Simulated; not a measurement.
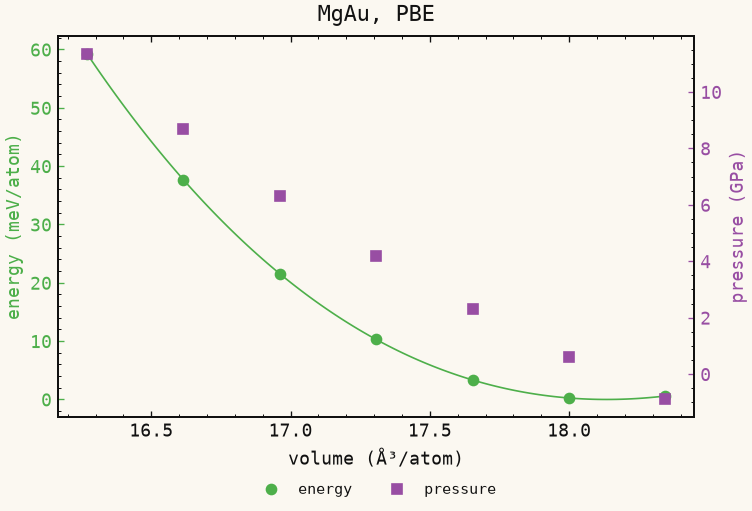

The figure shows the energy and pressure against volume for MgAu, space group Pm-3m (No. 221).

Cell as given: a = 3.259 Å, b = 3.259 Å, c = 3.259 Å, α = 90.00°, β = 90.00°, γ = 90.00°; 2 atoms.

How it was computed, with an electronic-structure code: plane-wave DFT, no spin polarisation; energies at scaled volumes of the given cell, shape and fractions fixed, counted from the fit's minimum, third-order Birch-Murnaghan fit. Level: PBE.

- k mesh: 8×8×8
- occupations: Fermi–Dirac
- smearing width: 0.05 eV
- potentials: built-in PAW
- wave cutoff: 420 eV
- density cutoff: 1680 eV

> Give the fitted equation-of-state parameters.

A third-order Birch–Murnaghan fit gives V0 = 18.13 Å³/atom, B0 = 79.6 GPa and B′ = 5.0.

> How does the pressure vary with volume?

It falls from 11.36 GPa at volume 16.27 Å³/atom to −0.90 GPa at 18.35 Å³/atom, and changes sign near 18.14 Å³/atom.

Limits of the calculation: spin-orbit coupling left out, heavy elements.

The computed values:

| volume (Å³/atom) | energy (meV/atom) | pressure (GPa) |
| --- | --- | --- |
| 16.27 | 59.28 | 11.36 |
| 16.61 | 37.69 | 8.68 |
| 16.96 | 21.56 | 6.30 |
| 17.31 | 10.28 | 4.18 |
| 17.65 | 3.34 | 2.29 |
| 18.00 | 0.25 | 0.60 |
| 18.35 | 0.60 | −0.90 |

Cost: the PBE equation of state behind this (2 atoms in its input) took 5.7 s of wall time on 2 threads of Arm Neoverse V1. The host was shared, so the time is rough. The program was a development build.
